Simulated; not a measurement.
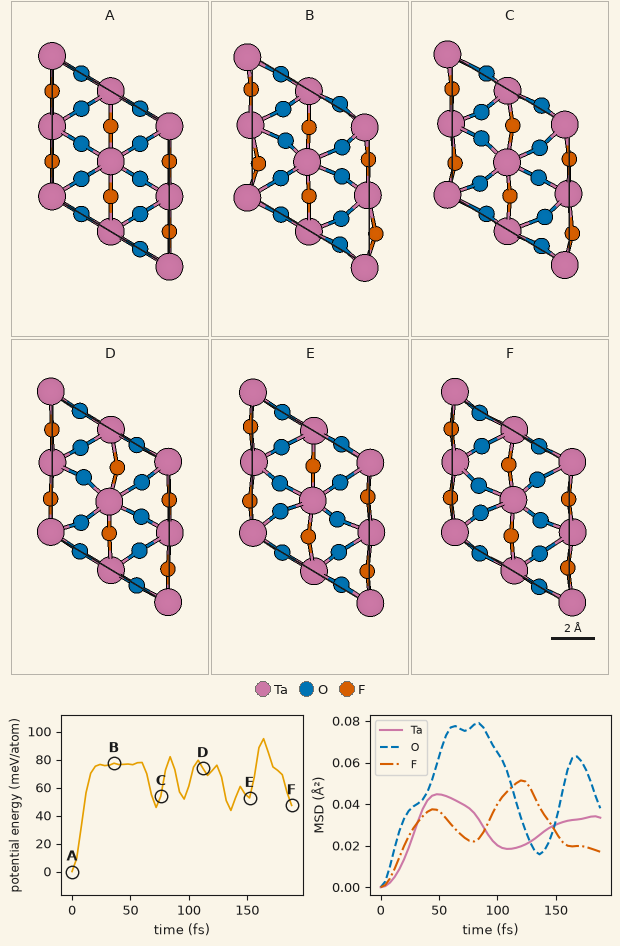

First-principles dynamics of a 16-atom cell of TaO$_{2}$F (set up in P4/mmm), 188 fs long. Frames (A at 0 fs, B at 36 fs, C at 76 fs, D at 112 fs, E at 152 fs, F at 188 fs) and the history of the run. Style: ball-and-stick. Shown: the simulation cell, along the c axis. Bonds to atoms that aren't drawn are left out.

All numbers below come from DFT PBE, scalar-relativistic, plane waves, PAW. Set-up: plane-wave cutoff 420 eV; k-point mesh 2 × 2 × 2; Fermi-Dirac smearing 0.103 eV; volume 1.04 times that of the reference cell; constant energy (NVE); velocities drawn for 1200 K; time step 4 fs.

### What do the frames and curves show?

The mean temperature in the second half is 658 K (standard deviation 105 K). The first frame carries almost no forces, so kinetic energy first flows into potential energy: the temperature drops from 1200 to 578 K within 24 fs, and without a thermostat its mean stays below the start. The potential energy in the second half lies on average 66.5 meV per atom above the first frame. The mean pressure there is −5.0 GPa. Root-mean-square distances from the starting positions over the second half, with the common drift of all atoms taken out: O 0.21 Å, F 0.18 Å, Ta 0.16 Å. The run lasts only 188 fs, too short to tell vibration from diffusion. The total energy stays between −0.39 and 2 meV per atom of its start. A straight-line fit has a slope that amounts to −0.15 meV per atom over 188 fs (0.2 % of the mean kinetic energy), and the ripple about it is 3.7 % of the kinetic energy's fluctuation. With a drift under 2 % and a ripple under 7 %, the integration is accurate. The time step of 4 fs is long for the fastest vibrations here (lightest element oxygen).

The run took about 6 core-minutes on a shared host.
